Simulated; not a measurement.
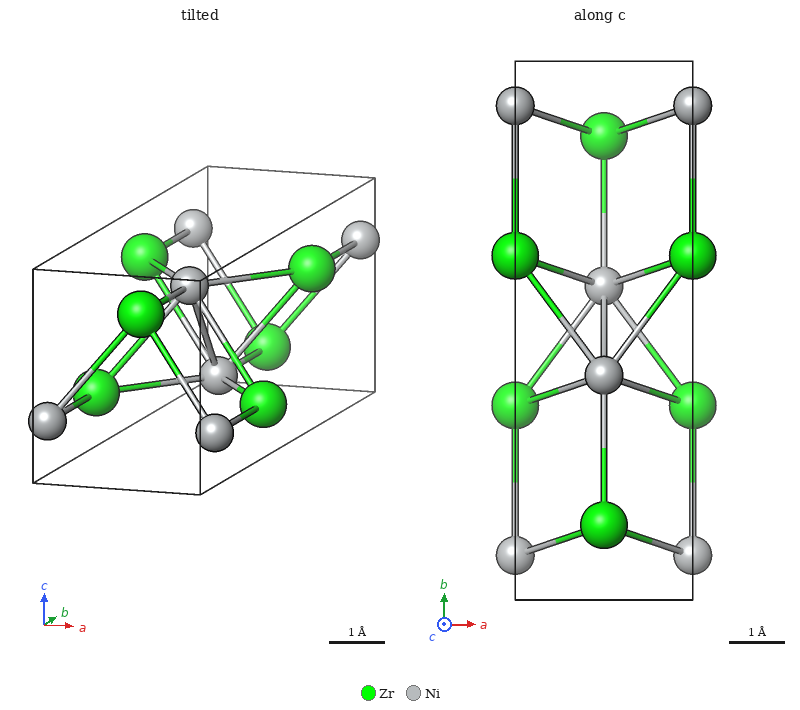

An orthographic ball-and-stick view of the structure, slightly off an axis and along the c axis. One conventional unit cell is framed, with atoms on its boundary repeated. Cell: a = 3.25 Å, b = 9.88 Å, c = 4.02 Å, α = 90.00°, β = 90.00°, γ = 90.00°.

The structure comes from a structure as deposited in the Crystallography Open Database. Earlier steps of the study, as a rule a relaxation of our own, may have changed the cell and positions, so they can lie some per cent off the listed ones. The program was used for an electronic-structure calculation on it.

Describe the crystal.

The structure is one of ZrNi. It is base-centred orthorhombic, space group Cmcm (No. 63). In the cell are 4 Zr, 4 Ni, which makes 4 formula units. Every Zr atom has seven Ni at about 2.6 to 2.7 Å as neighbours. Each Ni atom is coordinated by seven Zr and two Ni (about 2.6 to 2.7 Å to Zr, 2.6 Å to Ni). Not all metal-metal contacts are counted. The bonds build a three-dimensional framework.

Setup: unnamed code, DFT PBEsol, scalar-relativistic, plane waves, PAW; wavefunction cutoff 420 eV, k-points about 0.16 Å⁻¹ apart, Gaussian smearing of 0.1 eV, no spin polarisation (a spin-restricted run, not always the ground state).

What does the calculation say: metal or gapped?

A metal: bands cross the Fermi level.

What charge does Bader's analysis assign to each element?

Zr +1.29 e; Ni -1.29 e.

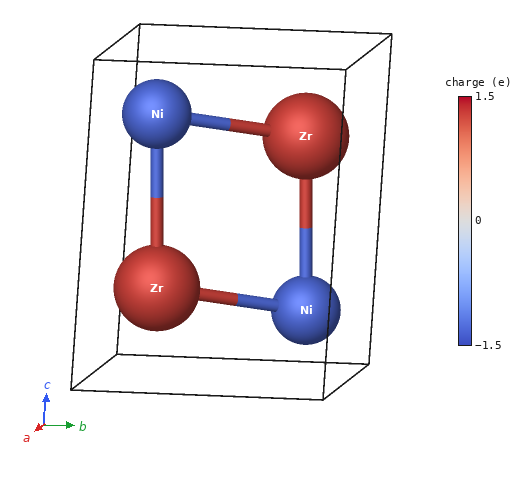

The atoms coloured by those charges. The run's cell of 4 atoms is drawn in a reduced setting, so axes and origin can differ from the first picture.

Is this an equilibrium geometry for the method given?

Yes. All forces vanish to within 0.01 eV/Å. The pressure is 0.0 GPa, close to zero.

Run time: a run of the PBEsol single point behind this (4 atoms in its input) took 6 min of wall time on one thread of Intel Xeon at 2.5 GHz (Skylake/Cascade Lake), with a peak memory of 1.5 GiB. Command: `dft run input.yaml --threads 1 --pin off --max-ram 2560MiB --backend cpu --events-out ev --progress --plain --runs-dir out`. The host was shared, so the time is rough. The program was a development build.
